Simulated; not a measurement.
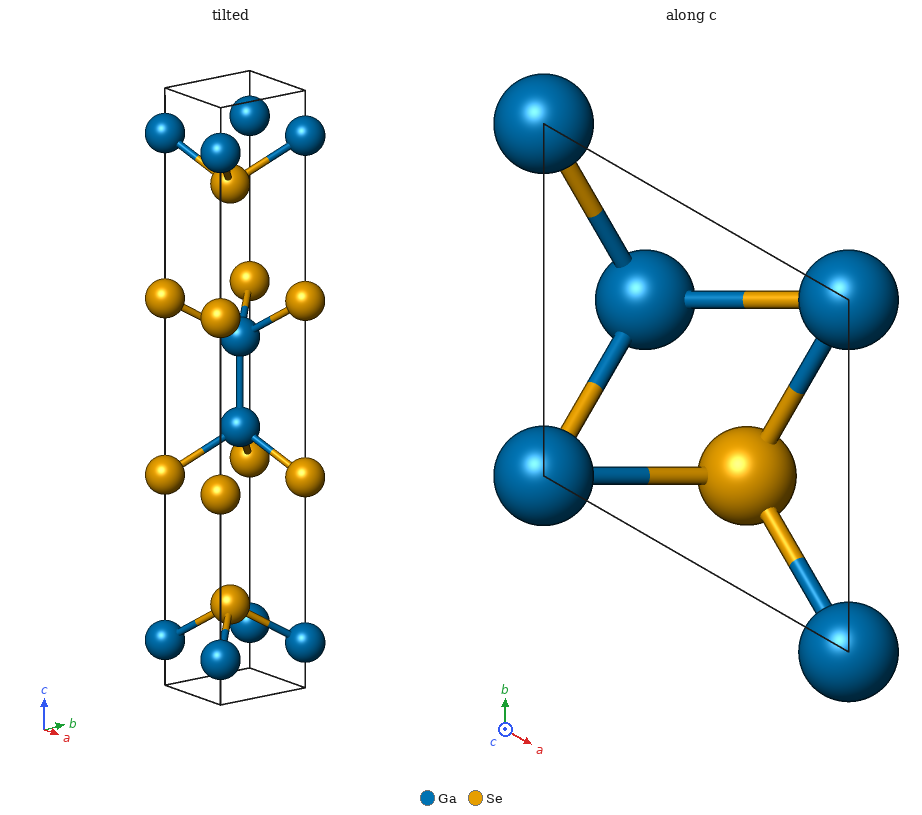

Ball-and-stick representation of a periodic structure, projected slightly off an axis and along the c axis. The edges of the conventional unit cell are marked.

GaSe, space group P-6m2 (No. 187), a = 3.755 Å, b = 3.755 Å, c = 16.068 Å, α = 90.00°, β = 90.00°, γ = 120.00°. Its origin is a structure as deposited in the Crystallography Open Database. Earlier steps of the study may have refined or changed the cell and positions. The program was used for an electronic-structure calculation on it.

This one geometry was computed with an electronic-structure code (DFT, plane waves, PAW) at six levels of theory: HSE06, PBE, LDA, r2SCANh, dielectric-dependent PBE0 (fraction 1/eps_inf of PBE) and PBE with spin-orbit coupling.

> Which level gives the highest pressure at this volume, and what does that say about its equilibrium volume?

Highest: PBE (3.0 GPa) and PBE with spin-orbit coupling (3.0 GPa), which points to the largest equilibrium volume. Lowest, with the smallest volume: LDA (-1.7 GPa). Levels within 0.5 GPa of each other can't be told apart.

> How does the band gap change with the level of theory?

LDA: a gap of 0.72 eV, direct; PBE with spin-orbit coupling: a gap of 0.94 eV, direct; PBE: a gap of 0.96 eV, direct; dielectric-dependent PBE0 (fraction 1/eps_inf of PBE): a gap of 1.73 eV, direct; HSE06: a gap of 1.85 eV, direct; r2SCANh: a gap of 1.97 eV, direct.

> Collect the results in a table.

| level | cutoff (eV) | k-mesh of the run's cell | gap (eV) | pressure (GPa) |
| --- | --- | --- | --- | --- |
| HSE06 | 420 | 6×6×2 | 1.85 | 1.3 |
| PBE | 420 | 12×12×2 | 0.96 | 3.0 |
| LDA | 420 | 12×12×2 | 0.72 | -1.7 |
| r2SCANh | 500 | 6×6×2 | 1.97 | 0.4 |
| dielectric-dependent PBE0 (fraction 1/eps_inf of PBE) | 420 | 6×6×2 | 1.73 | 2.0 |
| PBE with spin-orbit coupling | 420 | 12×12×2 | 0.94 | 3.0 |

Gaps are taken on the k-mesh or band path of each run.

Run times: 6 timed runs behind this (inputs of 8 atoms) took 6.5 s to 2.8 min of wall time each (median 76 s), on 8 threads of Intel Xeon Platinum 8488C (Sapphire Rapids). Of these: LDA single point, 6.5 s; PBE band structure, 9 s; HSE06 single point, 1.8 min; r2SCANh single point, 2.2 min. Launch command: `dft run input.yaml --threads 8 --pin off --max-ram 12902MiB --backend cpu --events-out ev --progress --plain --runs-dir out`. Each time covers all that its run computed. The hosts were shared, so the times are rough. The program was a development build.
